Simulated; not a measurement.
System: N.

Input

```
crystal:
  lattice:
    - [4.08406197, 0.0, 0.0]
    - [0.0, 4.08406197, 0.0]
    - [0.0, 0.0, 5.34591325]
  atoms:
    - { symbol: "N", position: [0.4042752, 0.5957248, 0.5] }
    - { symbol: "N", position: [0.0957248, 0.0957248, 0.0] }
    - { symbol: "N", position: [0.5957248, 0.4042752, 0.5] }
    - { symbol: "N", position: [0.9042752, 0.9042752, 0.0] }
hamiltonian:
  xc: pbesol
  pseudopotentials: { kind: paw }
kpoints:
  mp_grid: { grid: [7, 7, 5] }
scf:
  occupations: { method: gaussian, width: 0.02 }
output:
  forces: true
  stress: true
  eigenvalues: true
  write_density: true
  write_potential: true
  elf: true
  volumetric_format: npy
```

Run with:

```sh
dft run input.yaml --threads 2 --pin off --max-ram 5632MiB --backend cpu --events-out ev --progress --plain --runs-dir out
```

Below, planes, directions and counts refer to the conventional cell (a = 4.08 Å, b = 4.08 Å, c = 5.35 Å, α = 90.00°, β = 90.00°, γ = 90.00°).

Space group P4₂/mnm; a cell that goes back to a database of computed crystals (as listed there, or changed since), not necessarily the ambient phase; not relaxed (largest force 0.9 eV/Å).

Computed with Kohn-Sham DFT of a periodic cell, PBEsol, built-in PAW.

### What will maps of the valence pseudo-density and electron localisation function show?

N–N (1.11 Å): ρ at the midpoint is about 4.5 e/Å³; the ELF peaks at about 0.85 between the atoms (inside overlapping PAW spheres, so only a guide) (a multiple bond).

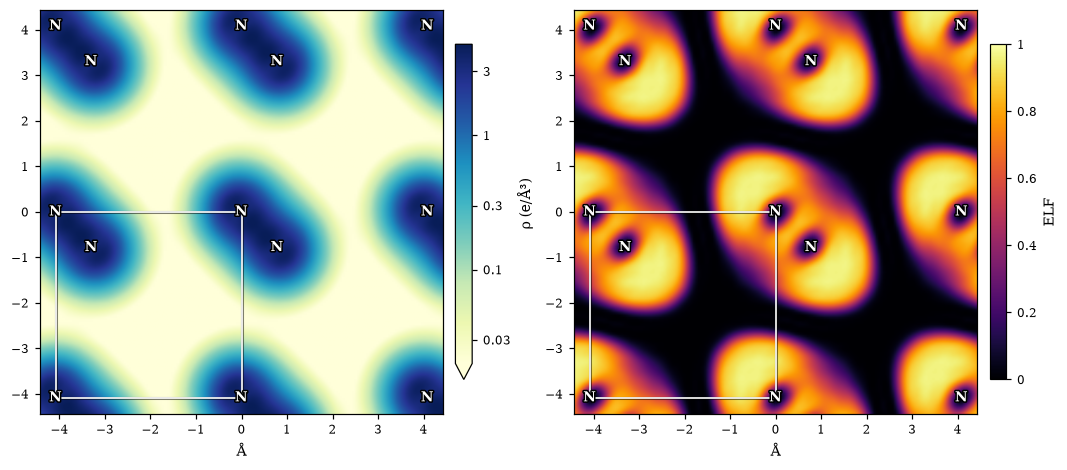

Computed valence pseudo-density and electron localisation function on the (001) plane of the conventional cell, in this order. 

In a PAW calculation such maps are meaningful between the atoms, not at the nuclei.

Timing: the PBEsol single point behind this (4 atoms in its input) took 2.2 s of wall time on 2 threads of Arm Neoverse N1, with a peak memory of 0.32 GiB. The host was shared, so the time is rough. The program was a development build.
